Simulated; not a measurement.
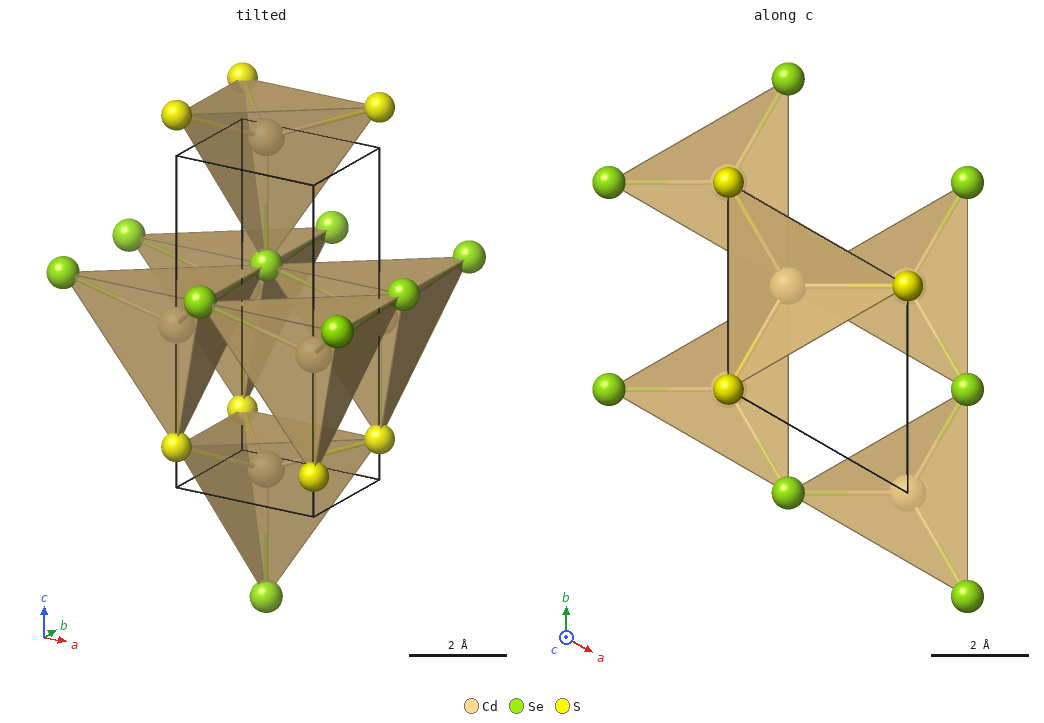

Cd₂SeS, space group P3m1 (No. 156), a = 4.298 Å, b = 4.298 Å, c = 7.008 Å, α = 90.00°, β = 90.00°, γ = 120.00°. This polyhedral model is shown slightly off an axis and along the c axis. The parallelepiped is the conventional unit cell. A few atoms beyond the faces are included. This one geometry was run with four functionals. The cell is a structure listed in the Materials Project. It needn't be the stable form of this composition.

Alike in all runs: unnamed code; potentials built-in PAW; cutoff 420 eV; k mesh 4 × 4 × 2 on the run's cell of 4 atoms; occupations fermi-dirac, width 0.05 eV; no spin polarisation; no spin-orbit coupling.

| level | pressure (GPa) | gap (eV) |
| --- | --- | --- |
| PBEsol | -2.9 | 0.55 |
| HSE06 | -1.4 | 1.63 |
| PBE0 | -1.6 | 2.29 |
| LDA | ? | ? |

**Fill in the row of LDA.**

Pressure -4.8 GPa; gap 0.40 eV. That is the lowest pressure of all.

**Order the levels by the equilibrium volume that these pressures point to, smallest first.**

LDA (-4.8 GPa), PBEsol (-2.9 GPa), PBE0 (-1.6 GPa), HSE06 (-1.4 GPa). A higher pressure at one volume points to a larger equilibrium volume, as long as the bulk moduli are alike; rows a few tenths of a GPa apart can't be told apart.

Gaps are the least found on the k-mesh or band path.

Notes on single rows: PBEsol, HSE06, PBE0 and LDA: the k mesh is coarse (spacing up to 0.45 Å⁻¹), so the values aren't converged; HSE06 and PBE0: the k mesh is coarse (spacing up to 0.45 Å⁻¹), so the values aren't converged, least of all with exact exchange.

Caveat: rows whose functional differs from that of their potentials carry a shift in pressure and volume, which can reorder them.

Wall times with 4 atoms in the input: PBEsol band structure, 9.5 s; LDA band structure, 14 s; PBE0 band structure, 3.6 min; HSE06 band structure, 3.7 min. They ran on 2 threads of Intel Xeon Platinum 8259CL (Skylake/Cascade Lake). Launch command: `dft run input.yaml --threads 2 --pin off --max-ram 5632MiB --backend cpu --events-out ev --progress --plain --runs-dir out`. This isn't a like-for-like benchmark. The hosts were shared, and the program was a development build.
